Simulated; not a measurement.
System: zincblende MgSe, space group F-43m, 2 atoms in the primitive cell, relaxed with r2SCAN; cubic a = 5.947 Å. Starting point: r2SCAN, built-in PAW set, no spin polarisation, no spin-orbit coupling, 4×4×4 k mesh, 500 eV cutoff, fixed occupations. Many-body step: G0W0 with empty bands 85, screening cutoff 80 eV and frequency treatment contour deformation.

In r2SCAN the smallest gap over these k points is 3.33 eV, with direct gaps of 3.33 eV at Γ, 5.00 eV at X and 5.28 eV at L.

Q: What does G0W0 give?

A: Over the k points that were corrected, the smallest gap goes from 3.33 eV in r2SCAN (direct at Γ) to 4.34 eV in G0W0 (direct at Γ), a change of +1.01 eV (+30 %). Counted from the valence top, the lowest empty level moves by +1.01 eV at Γ, +0.93 eV at X and +1.06 eV at L; over the 6 points that were corrected the shifts run from +0.93 to +1.08 eV: a spread of 0.15 eV on a mean of 1.03 eV, so one scissor shift describes this level well. The top filled level also moves against the valence top, by −0.15 eV at X. The quasiparticle weight (renormalisation factor) lies between 0.78 and 0.82 for the top filled and first empty levels.

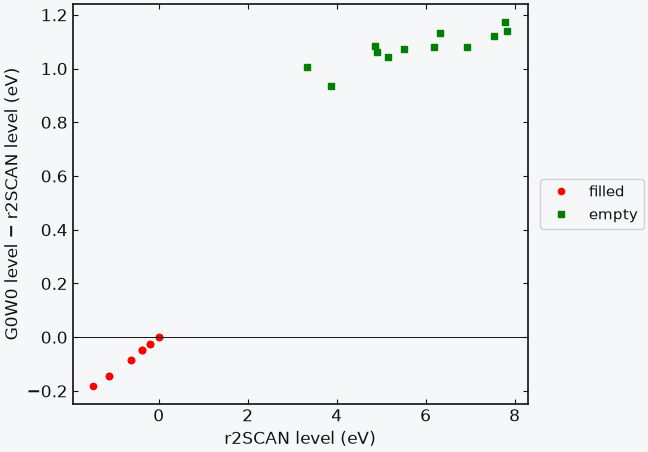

Change of each level from r2SCAN to G0W0 against its r2SCAN energy, both sets counted from their own valence top.

| k point | r2SCAN direct gap (eV) | G0W0 direct gap (eV) |
| --- | --- | --- |
| Γ | 3.33 | 4.34 |
| X | 5.00 | 6.08 |
| L | 5.28 | 6.39 |

The k mesh is coarse (spacing up to 0.46 Å⁻¹), so the values aren't converged. Spin-orbit coupling is left out, which matters for Se. The PAW data sets were made with another functional. The usual form of MgSe is rocksalt. Bands, cutoffs and mesh are finite, so these values aren't at the basis limit.

The run behind this (2 atoms in its input) took 11 s of wall time on 2 threads of Arm Neoverse V1, with a peak memory of 0.44 GiB. The command was `dft run input.yaml --threads 2 --pin off --max-ram 3686MiB --backend cpu --events-out ev --progress --plain --runs-dir out`. The host was shared, and the program was a development build.
